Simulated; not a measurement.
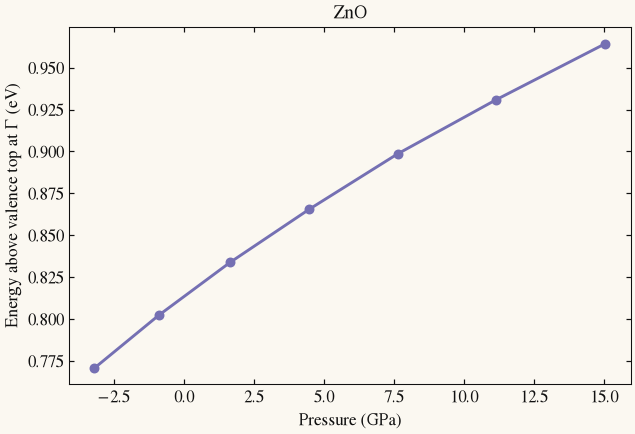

Lowest conduction level at Γ, counted from the valence-band top at Γ.

System: wurtzite ZnO, space group P6_3mc, 4 atoms in the cell. The cell is scaled at fixed shape and fractional positions. At 11.90 Å³/atom, a = 3.249 Å, c = 5.206 Å (hexagonal axes). Computed with an electronic-structure code: PBE, PseudoDojo stringent (PBE files), no spin polarisation, no spin-orbit coupling, 9×9×5 k mesh, 1252 eV cutoff.

How does this level move from −3.2 GPa to 15.0 GPa?

Γ rises by 0.19 eV.

What is the pressure coefficient?

A straight line through the points has a slope of +11 at Γ (meV per GPa).

The values:
```
pressure  Γ (eV)  volume (Å³/atom)
−3.2 GPa    0.77             12.61
−0.9 GPa    0.80             12.38
 1.7 GPa    0.83             12.14
 4.5 GPa    0.87             11.90
 7.6 GPa    0.90             11.66
11.1 GPa    0.93             11.42
15.0 GPa    0.96             11.19
```

LDA, GGA and most meta-GGA functionals understate gaps.

Timing: 7 timed runs behind this (PBE single point; inputs of 4 atoms) took 14 to 22 s of wall time each (median 15 s), on 2 threads of Intel Xeon at 2.5 GHz (Skylake/Cascade Lake). The hosts were shared, so the times are rough. The program was a development build.
